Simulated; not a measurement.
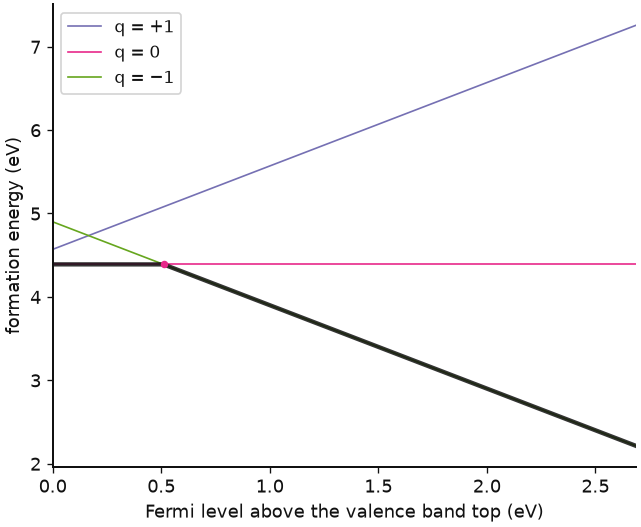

Plotted: formation energy of each charge state against the Fermi level for substitution (removed N, added C) in AlGaN₂. The thick line follows the lowest charge state; the axis spans the host's computed gap.

Structure:
```xyz
4
Lattice="3.1722 0.0000 0.0000 -1.5861 2.7472 0.0000 0.0000 0.0000 5.1428" Properties=species:S:1:pos:R:3 pbc="T T T"
Al    0.0000    0.0000    5.1392
Ga    1.5861    0.9157    2.5575
N     1.5861    0.9157    0.5745
N     0.0000    0.0000    3.2307
```

Computed with an electronic-structure code: charge states of a point defect in a periodic supercell, each relaxed, energies over the elements' standard states with the Fermi level at the host's valence band top, point-charge and potential alignment terms added, no band filling term, levels over that top; plane waves with PAW datasets; energies extrapolated to zero smearing. Level: PBE, allowed.

host atoms in supercell 36; wave cutoff 420 eV; k mesh 2×2×2; occupations Gaussian; smearing width 0.01 eV; k shift (0.5, 0.5, 0.5) (mesh steps); start displacement 0.05 Å; defect kind substitution; removed element N; added element C; defect place (0.6667, 0.3333, 0.1117) (fraction of the host cell vector); host gap 2.687 eV; static dielectric xx yy zz (9.31, 9.31, 10.51).

Question: At which Fermi levels does the stable charge change?

Answer: The stable charge changes at 0.51 eV (0/−1) above the valence band top.

Question: Which charge is stable in p-type, intrinsic and n-type conditions?

Answer: Of the charges run, the lowest is 0 at the valence band top, −1 at mid-gap and −1 at the conduction band bottom, 2.69 eV higher.

Question: What is the formation energy at mid-gap?

Answer: With the Fermi level at mid-gap the formation energy is 3.6 eV against the elements' standard states.

Keep in mind: charged cell in a neutralising background; coarse k mesh; narrow smearing for a metal; potential alignment in doubt; random start near the defect, other minima possible; small supercell.

Wall times with 36 atoms in the input: PBE single point, 8.2 s on 4 threads of Arm Neoverse V1; PBE relaxation (3 runs), 82 s to 5.3 min each on 4 threads of Intel Xeon at 2.5 GHz (Skylake/Cascade Lake). Launch command of the longest: `dft run input.yaml --threads 4 --pin off --max-ram 10240MiB --backend cpu --events-out ev --progress --plain --runs-dir out`. This isn't a like-for-like benchmark. The machines were shared, and the program was a development build.
